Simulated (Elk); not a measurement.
A periodic structure is given below.

```xyz
6
Lattice="4.4689 0.0000 0.0000 -2.2345 3.8702 0.0000 0.0000 0.0000 11.6609" Properties=species:S:1:pos:R:3 pbc="T T T"
Bi    0.0000    0.0000    2.7274
Bi    2.2345    1.2901    1.1596
Bi    2.2345    1.2901    6.6143
Bi    0.0000    2.5801    5.0466
Bi    0.0000    2.5801   10.5013
Bi    0.0000    0.0000    8.9335
```

Describe what this structure looks like.

The element is bismuth. It takes space group R-3m (No. 166) on a rhombohedral (trigonal R) lattice. Type of structure: α-arsenic (A7) type. The cell holds six atoms. The neighbours of Bi are three Bi in a trigonal pyramidal arrangement at 3.02 Å. The bonds build Bi layers parallel to (001).

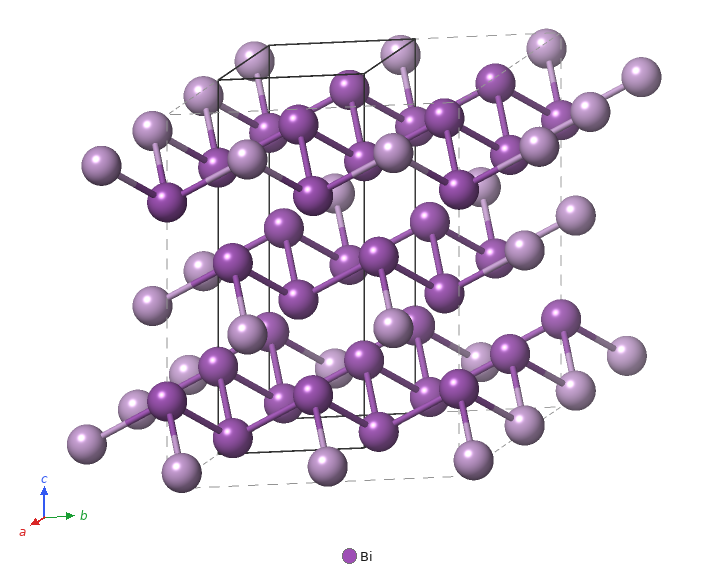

Structure drawing (ball-and-stick), viewed slightly off an axis. Solid lines give the conventional unit cell, repeated here 2×2×1 times. Atoms just outside the outline that bond to atoms inside are added, in fainter colours. Colours: bismuth purple.

It goes back to a measured structure from the Crystallography Open Database. The cell was then strained or its atoms displaced on purpose. It was run through Elk as a DFT input.

Timing: the Elk run behind this (2 atoms in its input) took 65 s on one thread (processor not recorded).
